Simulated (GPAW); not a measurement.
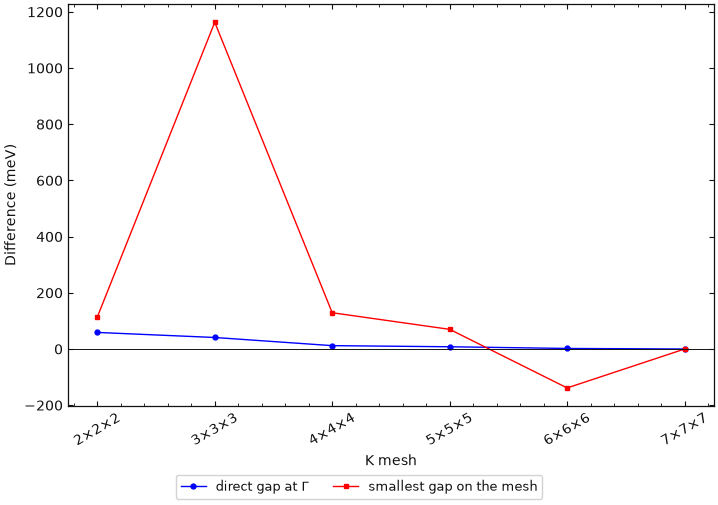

Gaps of BiSb, space group R3m (No. 160), 2 atoms in the primitive cell (a = 4.453 Å, c = 11.925 Å (hexagonal axes)) as the k mesh is raised, all else fixed. The plot shows differences from the last run. Method: r2SCAN, GPAW PAW data sets (gpaw-data 1.2.1), no spin polarisation, no spin-orbit coupling, 600 eV cutoff, Fermi-Dirac smearing of 0.05 eV (GPAW).

Which k mesh is enough for 10 meV?

The direct gap at Γ starts +59 meV from the last run and stays within 10 meV of it from 5×5×5 on. The smallest gap on the mesh also hangs on how near the points fall to the band edges: over the last three meshes it lies between 0.199 and 0.408 eV, so it isn't settled to 10 meV.

```csv
k mesh,direct gap at Γ (eV),smallest gap on the mesh (eV)
2×2×2,3.822,0.451
3×3×3,3.804,1.501
4×4×4,3.775,0.467
5×5×5,3.771,0.408
6×6×6,3.765,0.199
7×7×7,3.763,0.338
```

The PAW data sets were made with another functional. Spin-orbit coupling is left out, which matters for Bi and Sb. The cell comes from a database of computed structures, and whether it is the stable form of this composition wasn't checked.

Cost: 6 timed runs behind this took 13 s to 1.7 min of wall time each (median 39 s), on one thread of Intel Xeon 6975P-C (Granite Rapids). The hosts were shared with other jobs, which can slow a run.
